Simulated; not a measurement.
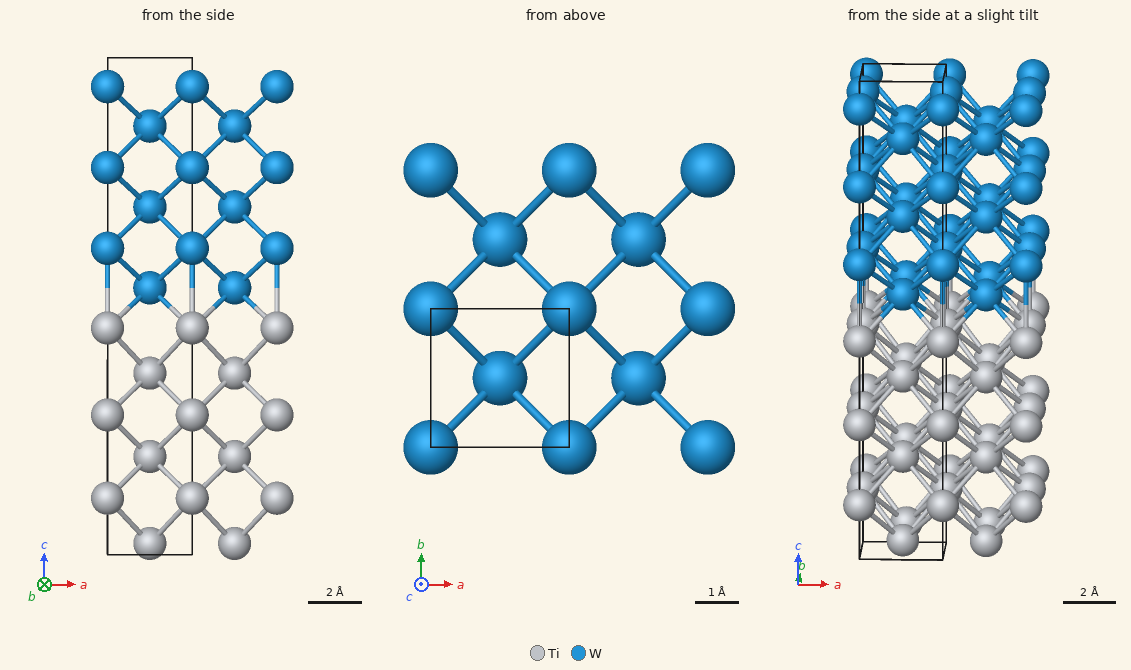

A ball-and-stick picture of a periodic stack of two materials, seen from the side, from above and from the side at a slight tilt; the box is the simulation cell in a reduced setting, and 2×2 cells are drawn in the plane (a layer on the cell's face shows at both ends).

**Identify both sides of the interface and their planes.**

Ti (1 0 0) (Im-3m, 6 atoms) and W (1 0 0) (Im-3m, 6 atoms).

**Give the in-plane cell and the period of the stack.**

The in-plane vectors are 3.25 and 3.25 Å long, those of Ti, to which W is strained; the stack repeats after 19.1 Å.

The atoms and the stacking vector were relaxed with DFT r2SCAN, scalar-relativistic, plane waves, PAW, the in-plane cell held. The two parents, named as they started, are listed structures, not always the stable forms, and thin layers can change their stacking on relaxation.

The r2SCAN cell relaxation behind this (12 atoms in its input) took 4.6 min (wall time) on 4 threads of Arm Neoverse V2, with a peak memory of 2.1 GiB. The host was shared, so the time is rough. The program was a development build.
